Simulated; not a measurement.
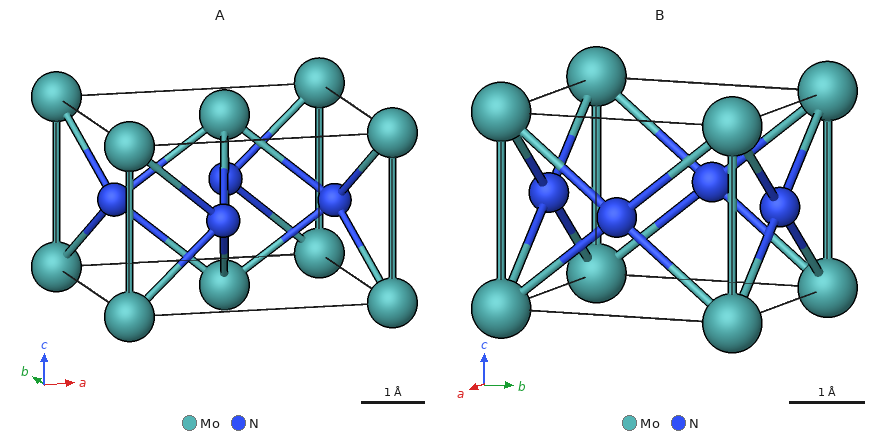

Two structures of MoN$_{2}$, each relaxed to rest (conventional cells in solid outline, small ones repeated, not to one scale). Method: DFT PBE, scalar-relativistic, plane waves, PAW, without spin polarisation.

Question: What are the two structures?

Answer: A: 6 atoms a cell on a primitive tetragonal lattice, P4/mbm. B: 3 atoms a cell on a primitive tetragonal lattice, P4/mmm.

Question: Which structure is more stable?

Answer: A is lower, by 546 meV/atom at this level of theory (energies at zero smearing). Volumes: A 8.6, B 10.0 Å³/atom.

One or both may be structure types tried for this composition rather than known phases.

Timing: of two timed runs behind this (PBE cell relaxation), the shorter took 22 s of wall time and the longer 38 s, on one thread of Intel Xeon 6975P-C (Granite Rapids). Shared hosts; development build.
